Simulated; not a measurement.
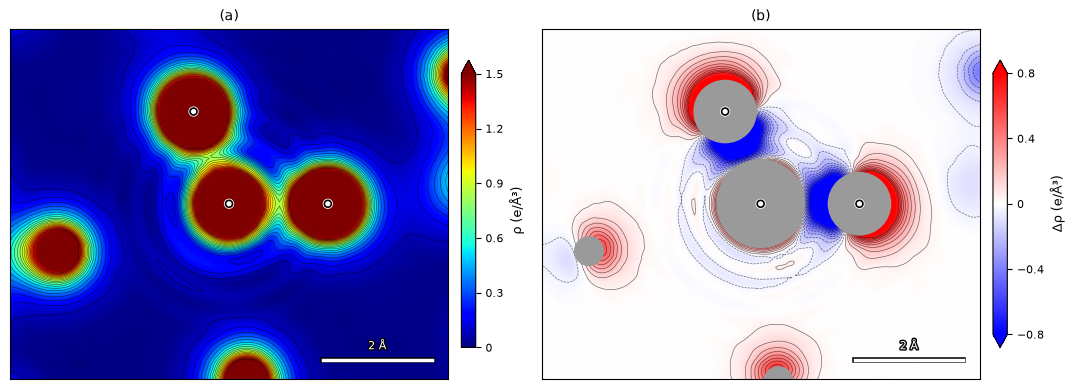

A point defect in SiO2, in a 48-site supercell (relaxed): (a) valence pseudo-density and (b) its difference from the perfect crystal, on a plane through the defect site (centre) and two of its neighbours; periodic copies of the defect may show near the edges. Circles mark nuclei; grey discs cover the cores in (b).

Host space group P4_32_12; k mesh 2×2×2, Gaussian smearing of 0.05 eV; spin-polarised. The defect started at one place with small seeded moments; other sites and spin states weren't tried.

Level of theory: DFT PBE, scalar-relativistic, plane waves, PAW.

Which defect is it: interstitial Li, interstitial H or Ga on a silicon site?

Ga on a silicon site: the site holds an atom whose density differs from that of its host twins. Counted by group (filled d shells left out), the cell holds 1 valence electron fewer than the perfect one, and a moment of 1.0 μB.

Cost: 3 timed runs behind this (inputs of 48 atoms) took 2.3 s to 2.1 min of wall time each, on 4 threads of AMD EPYC 9R45 (Zen 5). The machines were shared with other jobs. The program was a development build.
